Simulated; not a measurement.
**BN: single-point calculation**

System: BN (F-43m, 2 atoms in the cell).
Method: DFT PBE, scalar-relativistic, plane waves, PAW, no spin polarisation.

The structure derives from a Materials Project entry. Figures and captions count atoms from 1; the log counts them from 0 in places.

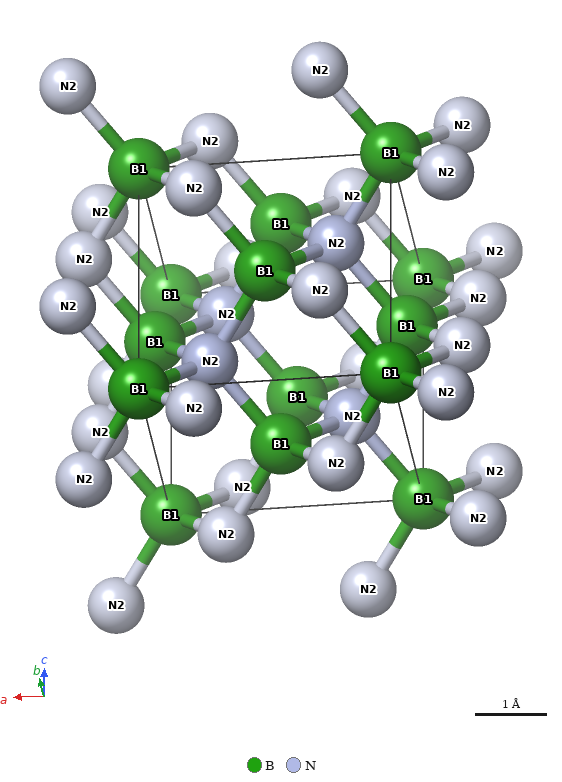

**Figure 1.** The structure (ball-and-stick view of the cell 4 times as large as that of the calculation, set on its symmetry axes, seen at an oblique angle; neighbours outside the cell are drawn fainter; atoms are numbered from 1 in the order of the input). Near neighbours in the crystal (not all of them lie inside the picture): B has 4 N at 1.57 Å; N has 4 B at 1.57 Å.

Input file
```yaml
crystal:
  lattice:
    - [0.0, 1.813001, 1.813001]
    - [1.813001, 0.0, 1.813001]
    - [1.813001, 1.813001, 0.0]
  atoms:
    - { symbol: B, position: [0.0, 0.0, 0.0] }
    - { symbol: "N", position: [0.75, 0.75, 0.75] }
basis:
  ecutwfc: 420
  fft_grid_basis: typed
kpoints:
  mp_grid: { grid: [14, 14, 14] }
hamiltonian:
  xc: pbe
scf:
  occupations: { method: gaussian, width: 0.05 }
output:
  forces: true
  stress: true
  eigenvalues: true
  bader: true
  write_density: true
  volumetric_format: npy
  elf: true
```

Run on 2 threads of Intel Xeon (Granite Rapids), 192 GiB of memory available, shared host.

Command:
```bash
dft run input.yaml --threads 2 --pin off --max-ram 5120MiB --backend cpu --events-out ev --progress --plain --runs-dir out
```

What the program printed
```
Engine: dft, x86_64-unknown-linux-gnu
Pseudopotentials: kind: paw
Pseudopotential: B, paw, valence charge 3, recommended cutoff 420 eV (normal), B.paw
Pseudopotential: N, paw, valence charge 5, recommended cutoff 420 eV (normal), N.paw
Functional definition: PBE
  parameter kappa = 0.804
  parameter beta = 0.06672455060314922
  exchange = pbe_x(kappa = kappa, mu = beta*pi^2/3)
  correlation = pbe_c(beta = beta)
Crystal: 2 atoms, lattice volume = 11.919 Å³
Basis set: ecut = 420 eV, 259 PW (Γ), exchange–correlation on 36×36×36 points (8 copies of the dense FFT grid, shifted against one another)
Bands: 8, of which v1, the nominal top of the filled ones, is band 4 counted from 1 (3 counted from 0)
Symmetry: 24 space group operations
Space group: F-43m (ITA 216), of the structure as read, at distance tolerance 2.3e-5 Å
k-points: 104 of 2744 (time reversal used)
Non-local potential: B, projectors of the file, l = 0: 2, l = 1: 2, l = 2: 1
Non-local potential: N, projectors of the file, l = 0: 2, l = 1: 2, l = 2: 1
PAW form: soft (Blöchl's): semilocal exchange-correlation on the pseudo side does not see the compensation charge
PAW one-centre angular grid: B, 110 points (default); XC on 64 Gauss nodes
PAW one-centre angular grid: N, 110 points (default); XC on 64 Gauss nodes
Initial density: superposition of atomic densities (neutral atoms: chi_scale 0, normalization atom), corrected by the library's trained network
Initial wavefunctions: pseudopotential atomic-orbital guess
Functional: x = pbe(κ = 0.804, μ = 0.2195149727645171), c = pbe(β = 0.06672455060314922)
SCF iter   1: F=—  HF=-542.275660 eV  |F-HF|=—  |Δ(HF+E_count)|=         —  Δρ=1.60e-3  dr2=1.66e-4  ethr=1.77e-3  ⟨swp⟩=4.3  Hψ=5278  notcnv=0
preconditioner: auto → none  [insulator: Δε(μ)=4.466 eV  Ē_g=19.882 eV  σ=0.050 eV  W_gap=1.00  n_scr=0 (ndim 8)  ℏωp=30.4 eV  f_vac=0.000  D(μ)=0.00/eV (n_scr^D=0)  ε∞_Penn≈3.3]
SCF iter   2: F=—  HF=-542.275791 eV  |F-HF|=—  |Δ(HF+E_count)|=   1.30e-4  Δρ=8.32e-4  dr2=2.34e-5  ethr=2.08e-6  ⟨swp⟩=2.1  Hψ=2067  notcnv=0
SCF iter   3: F=—  HF=-542.275833 eV  |F-HF|=—  |Δ(HF+E_count)|=   4.26e-5  Δρ=3.74e-4  dr2=5.63e-6  ethr=2.92e-7  ⟨swp⟩=2.1  Hψ=1185  notcnv=0
iter 4 did not close the SCF: its close was put off for the readings that it lacked (scf_convergence_deferred on its scf_iter line)
SCF iter   4: F=-542.275848 eV  HF=-542.275848 eV  |F-HF|=1.57e-8  |Δ(HF+E_count)|=   1.43e-5  Δρ=2.38e-5  dr2=2.12e-8  ethr=7.03e-8  ⟨swp⟩=2.3  Hψ=1205  notcnv=0
iter 5 did not close the SCF: its close was put off for the readings that it lacked (scf_convergence_deferred on its scf_iter line)
SCF iter   5: F=-542.275848 eV  HF=-542.275848 eV  |F-HF|=4.55e-9  |Δ(HF+E_count)|=   1.60e-8  Δρ=8.38e-6  dr2=2.14e-9  ethr=2.65e-10  ⟨swp⟩=2.2  Hψ=1079  notcnv=0
SCF iter   6: F=-542.275848 eV  HF=-542.275848 eV  |F-HF|=1.35e-11  |Δ(HF+E_count)|=   5.11e-9  Δρ=3.67e-7  dr2=6.41e-12  ethr=2.68e-11  ⟨swp⟩=1.5  Hψ=2496  notcnv=0
SCF 1 converged in 6 iterations: F = -542.275848 eV  dr2 = 6.41e-12
  greatest PAW one-centre occupation: 0.786 electrons in one spin orbital (limit 2), on the N atom at site 1 (counted from 0), in its partial waves of l = 0
SCF converged after 6 iterations
Free energy (F): -542.275848 eV
Harris-Foulkes:  -542.275848 eV  (|F-HF|=1.35e-11)
Internal energy: -542.275848 eV  (E = F + TS)
E sigma→0 (E₀):  -542.275848 eV
Fermi energy:    13.264310 eV
--- Per-component energies (eV) ---
  E_band       = 25.638928
  E_kinetic    = 185.078170
  E_local      = -176.197215  (includes V_loc(G=0)·N_el)
  E_nonlocal   = 56.507778
  E_hartree    = 49.345115
  E_xc         = -93.314012
  E_vxc        = -116.056248  (∫ρ·V_xc dr)
  E_paw        = -206.398546  (= ΣΔE_a)
  E_vpaw       = -22.383887  (= ΣTr[D̂ρ^β])
  E_aug_tail   = 0.000103  (compensation charges beyond the density's cutoff)
  E_ewald      = -357.297240
  E_smearing   = -0.000000  (= −TS)
  E_closure    = -0.000000  (closes the sum)
  Σ components = -542.275848   (vs F -542.275848, Δ=0.00e0)
--- Forces (eV/Å), atoms counted from 1 ---
  atom   1  B     -0.00000000     0.00000000     0.00000000
  atom   2  N      0.00000000     0.00000000    -0.00000000
  max |Σ_I F_I| component: 5.64e-16 eV/Å
--- Stress (GPa, compression-positive) ---
       -0.401216       0.000000      -0.000000
        0.000000      -0.401216       0.000000
        0.000000       0.000000      -0.401216
  P = ⅓ Tr σ = -0.4012 GPa (-4.012 kbar)
--- Band table (eV; the first three rows and the last of 104) ---
  k-point 0: bands = ["-9.0951", "11.0335", "11.0335", "11.0335", "19.8206", "19.8206", "19.8206", "21.2078"]
  k-point 1: bands = ["-8.9716", "10.3537", "10.9007", "10.9007", "19.9711", "20.0230", "20.0230", "21.6366"]
  k-point 2: bands = ["-8.6047", "8.7025", "10.5593", "10.5593", "20.2164", "20.5267", "20.5267", "22.7173"]
  k-point 103: bands = ["-3.2785", "3.2998", "4.3571", "4.6626", "20.1307", "24.4166", "24.6812", "26.5607"]
--- Bader charges: 2 sites ---
  site symbol  charge [e]  shift [e]
     0      B      2.1598     0.0003
     1      N     -2.1598     0.0003
  estimated error of the sums over rays = 4.4e-4 e
```

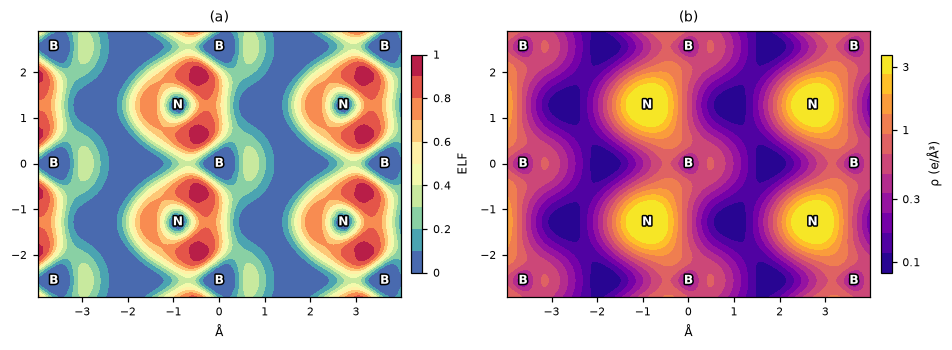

**Figure 2.** (a) electron localisation function; (b) valence electron density on the (011) plane of the conventional cell. The section cuts through B and N sites. B–N (1.57 Å): ρ is about 1.4 e/Å³ halfway; the ELF peaks at about 0.95 between the atoms, which marks a shared but strongly polarised pair. Away from the nuclei the density in this plane falls to 0.08 e/Å³ at its lowest. The plotted fields are those of the smooth pseudo-waves, so they aren't physical inside the PAW spheres.

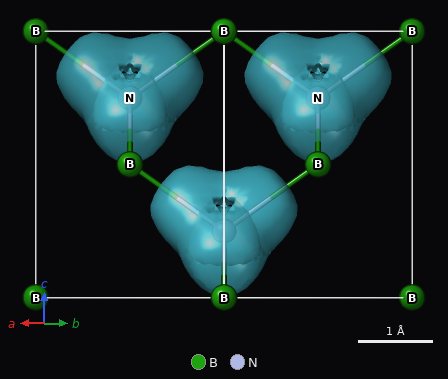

**Figure 3.** Isosurface of the ELF at 0.7 (cyan), seen along [110]. Core shells and regions of very low density are left out. Sticks mark near contacts. The outline is the cell set on symmetry axes.

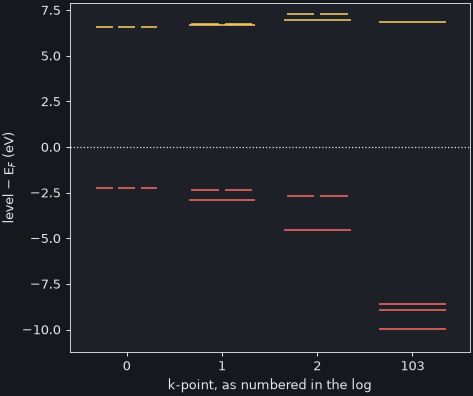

**Figure 4.** Kohn–Sham levels near the Fermi level (dotted) at the few k-points that the log prints; levels within 0.02 eV of each other stand side by side. Among these points the highest filled and lowest empty levels are 8.79 eV apart; the gap on the full mesh, 4.46 eV, has an edge at a point that isn't printed.

Results in brief

```json
{"quantity": "outcome", "value": "converged"}
{"quantity": "space group (tolerance 0.01 Å)", "value": "F-43m (216)"}
{"quantity": "electrons treated", "value": "8"}
{"quantity": "free energy", "value": "−542.2758 eV"}
{"quantity": "Fermi energy", "value": "13.264 eV"}
{"quantity": "gap on the k-point mesh", "value": "4.46 eV"}
{"quantity": "pressure", "value": "−0.40 GPa"}
{"quantity": "largest force (length of the vector)", "value": "under 0.001 eV/Å"}
{"quantity": "wall time", "value": "9 s (CPU time 17 s)"}
{"quantity": "peak memory", "value": "0.32 GiB"}
```
